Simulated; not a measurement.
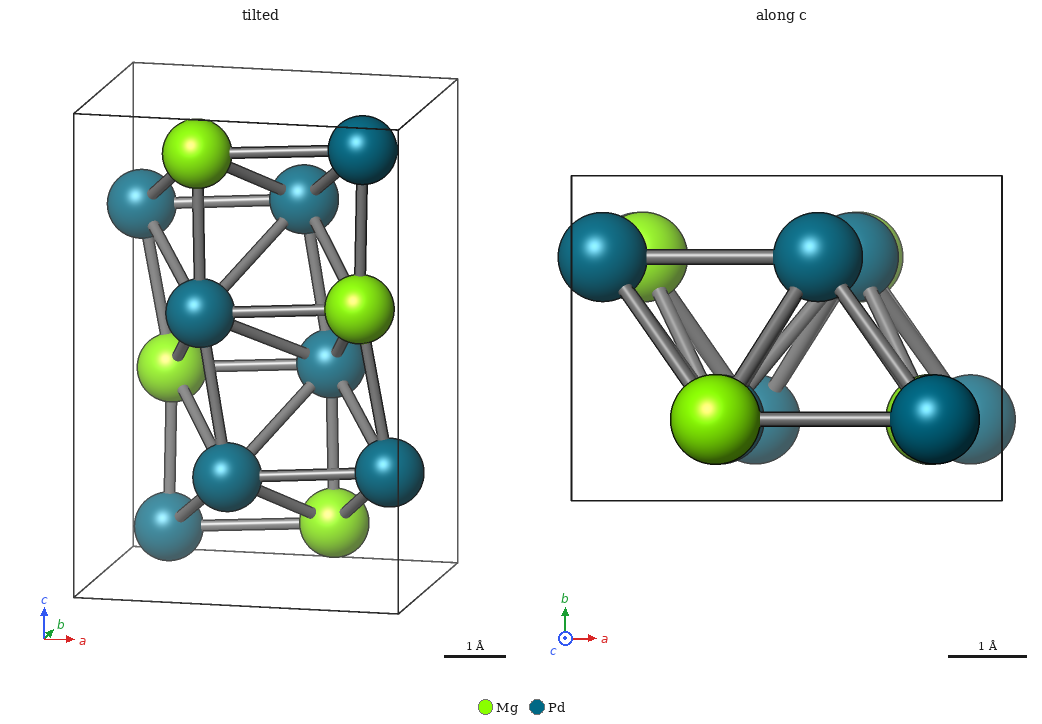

Ball-and-stick representation of a periodic structure, projected slightly off an axis and along the c axis. One conventional unit cell is framed, with atoms on its boundary repeated.

Write a short crystallographic description.

The structure is one of MgPd2. Its lattice is primitive orthorhombic, its space group Pnma (No. 62). In the cell are 4 Mg, 8 Pd, which makes 4 formula units. The Mg atoms are each bonded to ten Pd at about 2.7 to 2.9 Å. The neighbours of Pd are seven Pd and five Mg (about 2.8 to 3.0 Å to Pd, 2.7 to 2.9 Å to Mg). The bonds build a three-dimensional framework.

Provenance: a structure listed in the Materials Project. The final geometry of a relaxation with the program, DFT PBE, scalar-relativistic, plane waves, PAW is shown.

The PBE cell relaxation behind this (12 atoms in its input) needed 15 min (wall time) on one thread of Intel Xeon Platinum 8375C (Ice Lake), with a peak memory of 1.7 GiB. The host was shared, so the time is rough. The program was a development build.
